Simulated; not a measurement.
System: TiAl2.

```
Ti Al
1.0
     5.20512    0.00000    0.00000
     0.00000    8.22578    0.00000
     0.00000    0.00000    9.34467
Ti Al
8 16
Direct
  0.75000 0.25000 0.25000
  0.25000 0.75000 0.25000
  0.25000 0.25000 0.75000
  0.75000 0.75000 0.75000
  0.50000 0.00000 0.00000
  0.00000 0.50000 0.00000
  0.00000 0.00000 0.50000
  0.50000 0.50000 0.50000
  0.25000 0.08367 0.25000
  0.75000 0.58367 0.25000
  0.75000 0.08367 0.75000
  0.25000 0.58367 0.75000
  0.25000 0.41633 0.25000
  0.75000 0.91633 0.25000
  0.75000 0.41633 0.75000
  0.25000 0.91633 0.75000
  0.00000 0.16633 0.00000
  0.50000 0.66633 0.00000
  0.50000 0.16633 0.50000
  0.00000 0.66633 0.50000
  0.50000 0.33367 0.00000
  0.00000 0.83367 0.00000
  0.00000 0.33367 0.50000
  0.50000 0.83367 0.50000
```

Space group Fddd; computed without spin polarisation.

The calculation used an electronic-structure code, DFT PBE, scalar-relativistic, plane waves, PAW.

What can the converged valence pseudo-density and electron localisation function tell about the bonding?

Answer. Al–Al (2.74 Å): ρ at the midpoint is about 0.21 e/Å³; the ELF peaks at about 0.60 between the atoms.
Ti–Al (2.74 Å): the density is about 0.22 e/Å³ at the midpoint; the ELF is about 0.40 at the midpoint.

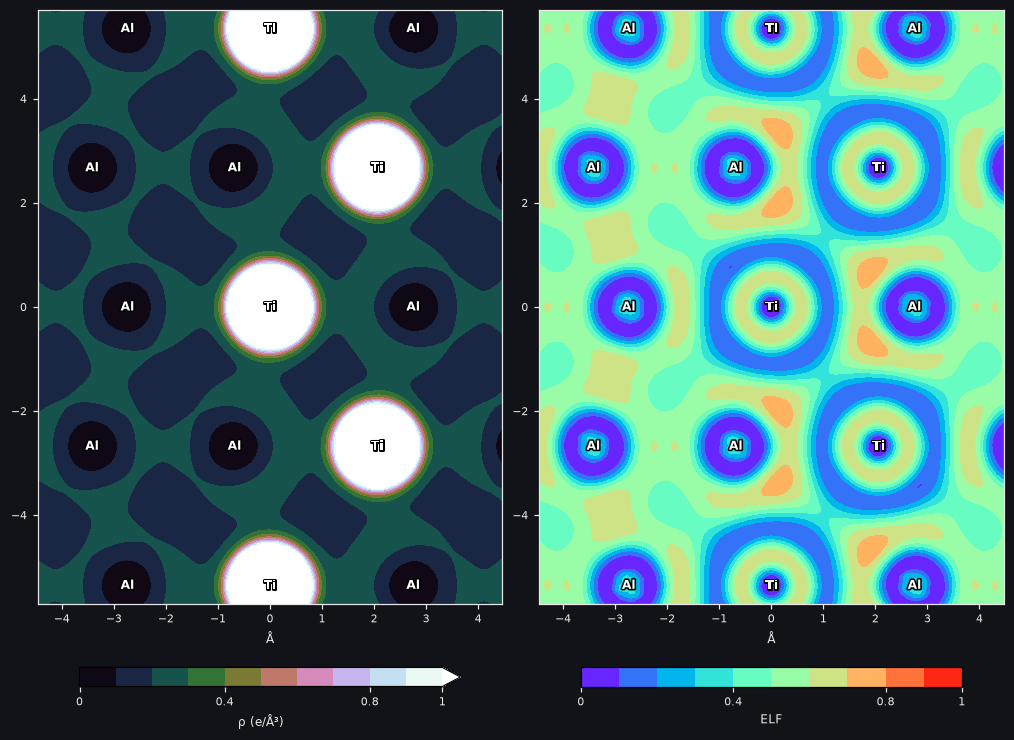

Computed valence pseudo-density and electron localisation function on the (101) plane of the conventional cell, in this order. 

The density is the valence pseudo-density of a PAW calculation; it isn't the true density close to the nuclei.

A run of the PBE cell relaxation behind this (6 atoms in its input) took 98 s of wall time on one thread of Intel Xeon 6975P-C (Granite Rapids), with a peak memory of 0.69 GiB. Command: `dft run input.yaml --threads 1 --pin off --max-ram 2560MiB --backend cpu --events-out ev --progress --plain --runs-dir out`. The host was shared, so the time is rough. The program was a development build.
